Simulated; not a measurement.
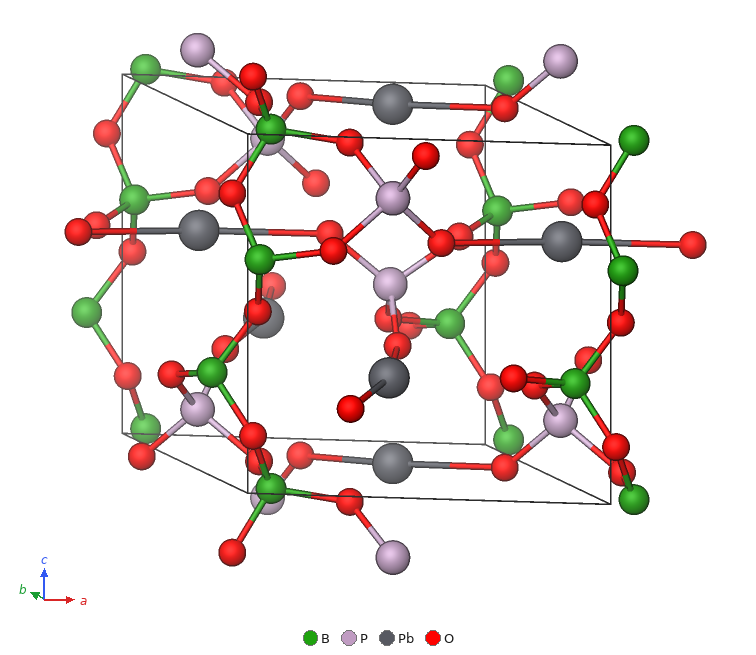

Structure drawing (ball-and-stick), viewed slightly off an axis. The conventional unit cell is drawn as a box. Bonds that leave the box are completed with the atoms at their other ends.

What can be read from this drawing?

The formula is BPPbO$_{5}$. It is primitive hexagonal, space group P3_121 (No. 152). In the cell are 3 B, 3 P, 3 Pb, 15 O, which makes 3 formula units. As the bonds are drawn, the neighbour counts come to B 4, P 4, Pb 2 and O 2.

Provenance: a structure listed in the Materials Project. Earlier steps of the study may have refined or changed the cell and positions. A calculation with the program used it as input.

At this level of theory the cell isn't at rest (stretched, at -5 GPa), so its distances can differ from those at equilibrium, the more so the softer the solid.

The run behind this (24 atoms in its input) took 83 s of wall time on one thread of Intel Xeon Platinum 8488C (Sapphire Rapids). The host was shared with other jobs. The program was a development build.
